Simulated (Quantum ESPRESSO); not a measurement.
**La₂O₃: single-point calculation (part 2 of 2)**

Continued. System: La₂O₃ (P1, 5 atoms in the cell). Method: Kohn-Sham DFT of a periodic cell, PBE, SSSP 1.3 efficiency PBE, no spin polarisation (Quantum ESPRESSO 7.5); cutoff 748.31 eV, 8×8×5 k-mesh, fermi-dirac of 0.05 eV. The structure derives from a Materials Project entry.

Geometry of the input (Å; fractional positions):
```
3.9308  0.0000  0.0000
-1.9654  3.4042  0.0000
0.0000  0.0000  6.1120
La 0.3395  0.6588  0.2460
La 0.6755  0.3387  0.7552
O  0.0056  0.0025  -0.0034
O  0.3362  0.6643  0.6502
O  0.6719  0.3266  0.3570
```

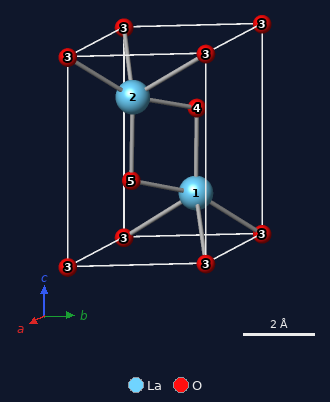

Fig. 1: The input geometry (ball-and-stick view of the cell of the calculation, seen slightly off an axis; atoms are numbered from 1 in the order of the input).

## Output, continued
```
     c_bands:  1 eigenvalues not converged
     c_bands:  1 eigenvalues not converged
     c_bands:  2 eigenvalues not converged
     c_bands:  2 eigenvalues not converged
     c_bands:  1 eigenvalues not converged
     c_bands:  2 eigenvalues not converged
     c_bands:  2 eigenvalues not converged
     c_bands:  2 eigenvalues not converged
     c_bands:  3 eigenvalues not converged
     c_bands:  4 eigenvalues not converged
     c_bands:  3 eigenvalues not converged
     c_bands:  1 eigenvalues not converged
     c_bands:  2 eigenvalues not converged
     c_bands:  2 eigenvalues not converged
     c_bands:  2 eigenvalues not converged
     c_bands:  2 eigenvalues not converged
     c_bands:  1 eigenvalues not converged
     c_bands:  3 eigenvalues not converged
     c_bands:  2 eigenvalues not converged
     c_bands:  2 eigenvalues not converged
     c_bands:  2 eigenvalues not converged
     c_bands:  2 eigenvalues not converged
     c_bands:  4 eigenvalues not converged
     c_bands:  1 eigenvalues not converged
     c_bands:  1 eigenvalues not converged
     c_bands:  2 eigenvalues not converged
     c_bands:  2 eigenvalues not converged
     c_bands:  2 eigenvalues not converged
     c_bands:  2 eigenvalues not converged
     c_bands:  3 eigenvalues not converged
     c_bands:  2 eigenvalues not converged
     c_bands:  2 eigenvalues not converged
     c_bands:  2 eigenvalues not converged
     c_bands:  3 eigenvalues not converged
     c_bands:  2 eigenvalues not converged
     c_bands:  4 eigenvalues not converged
     c_bands:  2 eigenvalues not converged
     c_bands:  1 eigenvalues not converged
     c_bands:  3 eigenvalues not converged
     c_bands:  2 eigenvalues not converged
     c_bands:  4 eigenvalues not converged
     c_bands:  3 eigenvalues not converged
     c_bands:  4 eigenvalues not converged
     ethr =  2.95E-07,  avg # of iterations = 19.5

     negative rho (up, down):  2.366E-04 0.000E+00

     total energy              =   -1042.27109982 Ry
     estimated scf accuracy    <       0.00031119 Ry

     iteration # 10     ecut=    55.00 Ry     beta= 0.50
     Davidson diagonalization with overlap
     c_bands:  1 eigenvalues not converged
     c_bands:  1 eigenvalues not converged
     c_bands:  1 eigenvalues not converged
     c_bands:  1 eigenvalues not converged
     c_bands:  1 eigenvalues not converged
     c_bands:  1 eigenvalues not converged
     c_bands:  1 eigenvalues not converged
     c_bands:  1 eigenvalues not converged
     c_bands:  1 eigenvalues not converged
     c_bands:  1 eigenvalues not converged
     c_bands:  1 eigenvalues not converged
     c_bands:  1 eigenvalues not converged
     c_bands:  1 eigenvalues not converged
     c_bands:  1 eigenvalues not converged
     c_bands:  1 eigenvalues not converged
     c_bands:  1 eigenvalues not converged
     c_bands:  1 eigenvalues not converged
     c_bands:  1 eigenvalues not converged
     c_bands:  1 eigenvalues not converged
     c_bands:  1 eigenvalues not converged
     c_bands:  1 eigenvalues not converged
     c_bands:  1 eigenvalues not converged
     c_bands:  1 eigenvalues not converged
     c_bands:  1 eigenvalues not converged
     c_bands:  1 eigenvalues not converged
     c_bands:  1 eigenvalues not converged
     c_bands:  1 eigenvalues not converged
     c_bands:  1 eigenvalues not converged
     c_bands:  1 eigenvalues not converged
     c_bands:  2 eigenvalues not converged
     c_bands:  1 eigenvalues not converged
     c_bands:  1 eigenvalues not converged
     c_bands:  1 eigenvalues not converged
     c_bands:  1 eigenvalues not converged
     c_bands:  1 eigenvalues not converged
     c_bands:  1 eigenvalues not converged
     c_bands:  1 eigenvalues not converged
     c_bands:  1 eigenvalues not converged
     c_bands:  1 eigenvalues not converged
     c_bands:  1 eigenvalues not converged
     c_bands:  1 eigenvalues not converged
     c_bands:  1 eigenvalues not converged
     ethr =  2.95E-07,  avg # of iterations = 10.9

     negative rho (up, down):  2.479E-04 0.000E+00

     total energy              =   -1042.27101874 Ry
     estimated scf accuracy    <       0.00045561 Ry

     iteration # 11     ecut=    55.00 Ry     beta= 0.50
     Davidson diagonalization with overlap
     c_bands:  1 eigenvalues not converged
     c_bands:  1 eigenvalues not converged
     c_bands:  1 eigenvalues not converged
     c_bands:  1 eigenvalues not converged
     c_bands:  1 eigenvalues not converged
     ethr =  2.95E-07,  avg # of iterations =  3.2

     negative rho (up, down):  2.515E-04 0.000E+00

     total energy              =   -1042.27100543 Ry
     estimated scf accuracy    <       0.00024704 Ry

     iteration # 12     ecut=    55.00 Ry     beta= 0.50
     Davidson diagonalization with overlap
     ethr =  2.95E-07,  avg # of iterations =  1.2

     negative rho (up, down):  2.576E-04 0.000E+00

     total energy              =   -1042.27095357 Ry
     estimated scf accuracy    <       0.00016834 Ry

     iteration # 13     ecut=    55.00 Ry     beta= 0.50
     Davidson diagonalization with overlap
     ethr =  2.95E-07,  avg # of iterations =  3.2

     negative rho (up, down):  2.609E-04 0.000E+00

     total energy              =   -1042.27097201 Ry
     estimated scf accuracy    <       0.00001450 Ry

     iteration # 14     ecut=    55.00 Ry     beta= 0.50
     Davidson diagonalization with overlap
     ethr =  3.63E-08,  avg # of iterations =  7.1

     negative rho (up, down):  2.608E-04 0.000E+00

     total energy              =   -1042.27098556 Ry
     estimated scf accuracy    <       0.00005477 Ry

     iteration # 15     ecut=    55.00 Ry     beta= 0.50
     Davidson diagonalization with overlap
     c_bands:  1 eigenvalues not converged
     ethr =  3.63E-08,  avg # of iterations =  5.1

     negative rho (up, down):  2.593E-04 0.000E+00

     total energy              =   -1042.27098835 Ry
     estimated scf accuracy    <       0.00000929 Ry

     iteration # 16     ecut=    55.00 Ry     beta= 0.50
     Davidson diagonalization with overlap
     ethr =  2.32E-08,  avg # of iterations =  2.3

     negative rho (up, down):  2.582E-04 0.000E+00

     total energy              =   -1042.27098884 Ry
     estimated scf accuracy    <       0.00000256 Ry

     iteration # 17     ecut=    55.00 Ry     beta= 0.50
     Davidson diagonalization with overlap
     ethr =  6.39E-09,  avg # of iterations =  5.0

     negative rho (up, down):  2.589E-04 0.000E+00

     total energy              =   -1042.27098969 Ry
     estimated scf accuracy    <       0.00000143 Ry

     iteration # 18     ecut=    55.00 Ry     beta= 0.50
     Davidson diagonalization with overlap
     ethr =  3.57E-09,  avg # of iterations =  2.4

     negative rho (up, down):  2.595E-04 0.000E+00

     total energy              =   -1042.27098980 Ry
     estimated scf accuracy    <       0.00000023 Ry

     iteration # 19     ecut=    55.00 Ry     beta= 0.50
     Davidson diagonalization with overlap
     ethr =  5.76E-10,  avg # of iterations =  7.2

     negative rho (up, down):  2.587E-04 0.000E+00

     total energy              =   -1042.27098976 Ry
     estimated scf accuracy    <       0.00000202 Ry

     iteration # 20     ecut=    55.00 Ry     beta= 0.50
     Davidson diagonalization with overlap
     ethr =  5.76E-10,  avg # of iterations =  5.0

     negative rho (up, down):  2.581E-04 0.000E+00

     total energy              =   -1042.27098987 Ry
     estimated scf accuracy    <       0.00000014 Ry

     iteration # 21     ecut=    55.00 Ry     beta= 0.50
     Davidson diagonalization with overlap
     ethr =  3.62E-10,  avg # of iterations =  5.2

     negative rho (up, down):  2.583E-04 0.000E+00

     total energy              =   -1042.27098994 Ry
     estimated scf accuracy    <       0.00000028 Ry

     iteration # 22     ecut=    55.00 Ry     beta= 0.50
     Davidson diagonalization with overlap
     ethr =  3.62E-10,  avg # of iterations =  2.1

     negative rho (up, down):  2.584E-04 0.000E+00

     total energy              =   -1042.27098994 Ry
     estimated scf accuracy    <       0.00000008 Ry

     iteration # 23     ecut=    55.00 Ry     beta= 0.50
     Davidson diagonalization with overlap
     ethr =  1.92E-10,  avg # of iterations =  4.3

     negative rho (up, down):  2.583E-04 0.000E+00

     total energy              =   -1042.27098996 Ry
     estimated scf accuracy    <          1.1E-09 Ry

     iteration # 24     ecut=    55.00 Ry     beta= 0.50
     Davidson diagonalization with overlap
     ethr =  2.82E-12,  avg # of iterations =  7.5

     negative rho (up, down):  2.583E-04 0.000E+00

     total energy              =   -1042.27098996 Ry
     estimated scf accuracy    <          1.7E-09 Ry

     iteration # 25     ecut=    55.00 Ry     beta= 0.50
     Davidson diagonalization with overlap
     ethr =  2.82E-12,  avg # of iterations =  2.6

     negative rho (up, down):  2.583E-04 0.000E+00

     total energy              =   -1042.27098996 Ry
     estimated scf accuracy    <          2.7E-09 Ry

     iteration # 26     ecut=    55.00 Ry     beta= 0.50
     Davidson diagonalization with overlap
     ethr =  2.82E-12,  avg # of iterations =  3.4

     negative rho (up, down):  2.582E-04 0.000E+00

     End of self-consistent calculation

     Number of k-points >= 100: set verbosity='high' to print the bands.

     the Fermi energy is    11.3226 ev

!    total energy              =   -1042.27098996 Ry
     total all-electron energy =     -1368.811667 Ry
     estimated scf accuracy    <          6.7E-10 Ry
     smearing contrib. (-TS)   =      -0.00000000 Ry
     internal energy E=F+TS    =   -1042.27098996 Ry

     The total energy is F=E-TS. E is the sum of the following terms:
     one-electron contribution =     -21.05927721 Ry
     hartree contribution      =      39.51430892 Ry
     xc contribution           =     -49.05168035 Ry
     ewald contribution        =    -195.87514776 Ry
     one-center paw contrib.   =    -815.79919357 Ry

     convergence has been achieved in  26 iterations

     negative rho (up, down):  2.582E-04 0.000E+00

     Forces acting on atoms (cartesian axes, Ry/au):

     atom    1 type  1   force =    -0.00211630    0.00252709    0.00443375
     atom    2 type  1   force =    -0.00072301   -0.00724839    0.00176993
     atom    3 type  2   force =     0.00063076   -0.00208809    0.00973841
     atom    4 type  2   force =     0.00313030    0.00416413   -0.00829552
     atom    5 type  2   force =    -0.00092175    0.00264526   -0.00764657

     Total force =     0.018670     Total SCF correction =     0.000011

     Computing stress (Cartesian axis) and pressure

     negative rho (up, down):  2.582E-04 0.000E+00
          total   stress  (Ry/bohr**3)                   (kbar)     P=       22.78
   0.00018439   0.00000029   0.00000513           27.12        0.04        0.75
   0.00000029   0.00012611  -0.00002338            0.04       18.55       -3.44
   0.00000513  -0.00002338   0.00015407            0.75       -3.44       22.66

=------------------------------------------------------------------------------=
   JOB DONE.
=------------------------------------------------------------------------------=
```

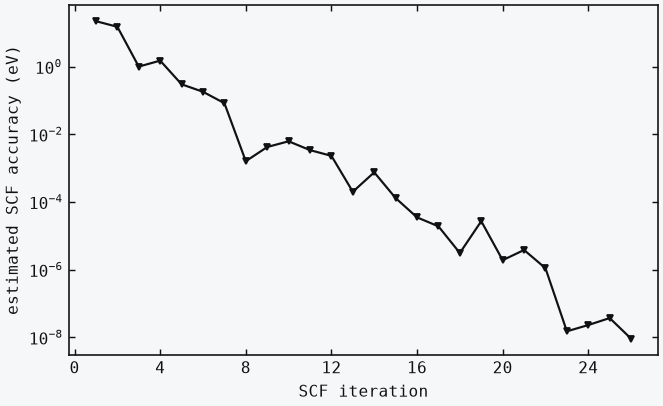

Fig. 2: Convergence of the self-consistent field: estimated SCF accuracy against the iteration. The field takes 26 iterations in all.

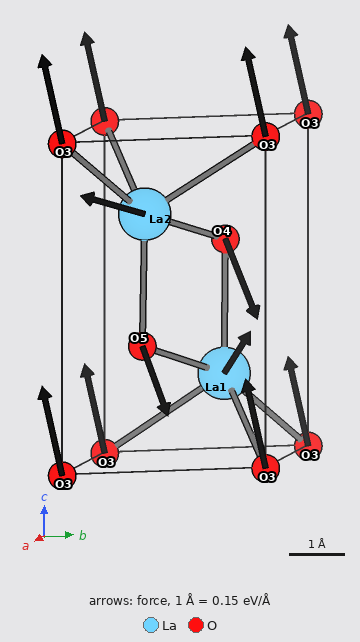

Fig. 3: Forces on the atoms as black arrows (ball-and-stick view of the cell of the calculation, seen slightly off an axis; atoms are numbered from 1 in the order of the input). The largest act on O3 (0.26 eV/Å); O4 (0.25 eV/Å); O5 (0.21 eV/Å); La2 (0.19 eV/Å), among others. The geometry is not a stationary point of this energy.

## Results in brief

```tsv
quantity	value
outcome	converged
space group (tolerance 0.01 Å)	P1 (1)
electrons treated	40
free energy	−14180.8192 eV
Fermi energy	11.323 eV
gap on the k-point mesh	3.86 eV
pressure	2.28 GPa
largest force (length of the vector)	0.257 eV/Å
wall time	16 min
peak memory	1.1 GiB
```

Notes on the run: negative rho.

Hardware: one thread of Intel Xeon 6975P-C (Granite Rapids). The host was shared with other jobs.
